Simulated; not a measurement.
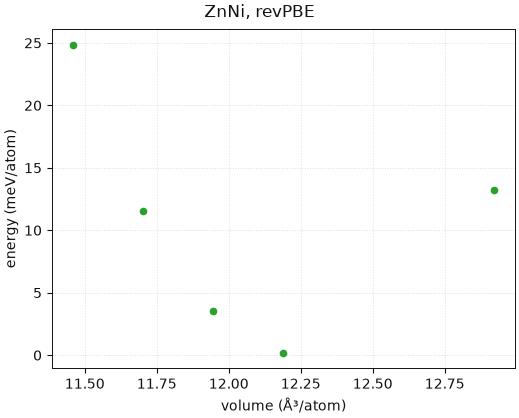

The picture above shows the energy against volume for ZnNi, space group P4/mmm (No. 123).

Starting cell:
```xyz
2
Lattice="2.7542 0.0000 0.0000 0.0000 2.7542 0.0000 0.0000 0.0000 3.2140" Properties=species:S:1:pos:R:3 pbc="T T T"
Zn    1.3771    1.3771    1.6070
Ni    0.0000    0.0000    0.0000
```

Calculation: plane-wave DFT, collinear spins; energies at scaled volumes of the given cell, shape and fractions fixed, counted from the fit's minimum, third-order Birch-Murnaghan fit. Level: revPBE, collinear spin. Hubbard U: Ni d 8 eV.

- k mesh: 10×10×8
- occupations: Fermi–Dirac
- smearing width: 0.05 eV
- potentials: built-in PAW
- wave cutoff: 420 eV
- density cutoff: 1680 eV

The points at volume 12.43 Å³/atom and 12.68 Å³/atom are left out of the plot. What values does the calculation give there?

| volume (Å³/atom) | energy (meV/atom) |
| --- | --- |
| 12.43 | 0.97 |
| 12.68 | 5.48 |

Keep in mind: the functional was run on potentials made for another functional; state may lie high; shape and atomic fractions are frozen while scaling, which makes layered, chain and framework solids too stiff.

Run time: the revPBE+U equation of state behind this (2 atoms in its input) took 5.1 min of wall time on one thread of Arm Neoverse V2. The host was shared, and the program was a development build.
